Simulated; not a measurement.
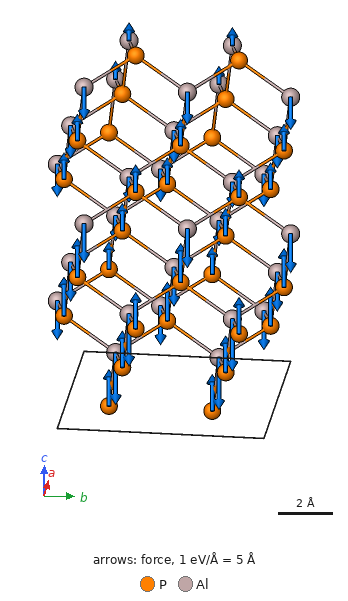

Starting geometry of a slab of composition AlP (cut from the F-43m phase) with the computed forces as blue arrows. A ball-and-stick model of the 2 × 2 repeat of the cell, outlined in the plane, without the vacuum, seen from a free direction.

Case: (1 0 0) slab, atoms relaxed. The slab is the (1 0 0) face of AlP.

Level of theory: DFT PBEsol, scalar-relativistic, plane waves, PAW.

Input
```yaml
crystal:
  lattice:
    - [3.8681183919, 0.0, 0.0]
    - [0.0, 3.8681183919, 0.0]
    - [0.0, 0.0, 27.3082773539]
  atoms:
    - { symbol: P, position: [0.0, 0.5, 0.2746420033] }
    - { symbol: Al, position: [0.5, 0.5, 0.3247215581] }
    - { symbol: P, position: [0.5, 0.0, 0.374801113] }
    - { symbol: Al, position: [0.0, 0.0, 0.4248806678] }
    - { symbol: P, position: [0.0, 0.5, 0.4749602226] }
    - { symbol: Al, position: [0.5, 0.5, 0.5250397774] }
    - { symbol: P, position: [0.5, 0.0, 0.5751193322] }
    - { symbol: Al, position: [0.0, 0.0, 0.625198887] }
    - { symbol: P, position: [0.0, 0.5, 0.6752784419] }
    - { symbol: Al, position: [0.5, 0.5, 0.7253579967] }
basis:
  ecutwfc: 420
kpoints:
  mp_grid: { grid: [7, 7, 1] }
hamiltonian:
  xc: pbesol
scf:
  occupations: { method: gaussian, width: 0.05 }
output:
  forces: true
  eigenvalues: true
relax:
  adjacent_minimum: "off"
  f_tol: 0.02
  max_steps: 60
efield:
  axis: 3
  dipole_correction: true
  ramp_width: 0.04
```

Run as
```bash
dft run input.yaml --threads 1 --pin off --max-ram 2560MiB --backend cpu --events-out ev --progress --plain --runs-dir out
```

What follows when this structure is relaxed?

Answer. It isn't relaxed: the largest force vector, on Al2, is 0.42 eV/Å. The atoms end up moving mostly along the starting forces (cosine between the two patterns 0.86). The atom that moves furthest relative to the layer's centre is P1 (0.035 Å along the normal (+c)). By element the largest moves are P 0.035 Å, Al 0.024 Å. The lattice vectors keep their values. Some distances before and after: P1–Al2 2.369 → 2.337 Å, P3–Al4 2.369 → 2.349 Å, Al2–P3 2.369 → 2.387 Å, Al4–P5 2.369 → 2.383 Å. Among the angles between lasting bonds that change: Al2–P1–Al2 109.5° → 111.7°, P1–Al2–P1 109.5° → 111.7°. The energy falls by 21.7 meV per cell of the calculation in 2 accepted moves (3 points after the start). The largest force component goes from 0.42 to 0.012 eV/Å. 1 step only repeated the SCF at the same geometry.

Timing: a run of the PBEsol relaxation behind this (10 atoms in its input) took 87 s of wall time on one thread of Arm Neoverse V1, with a peak memory of 0.54 GiB. The host was shared, and the program was a development build.
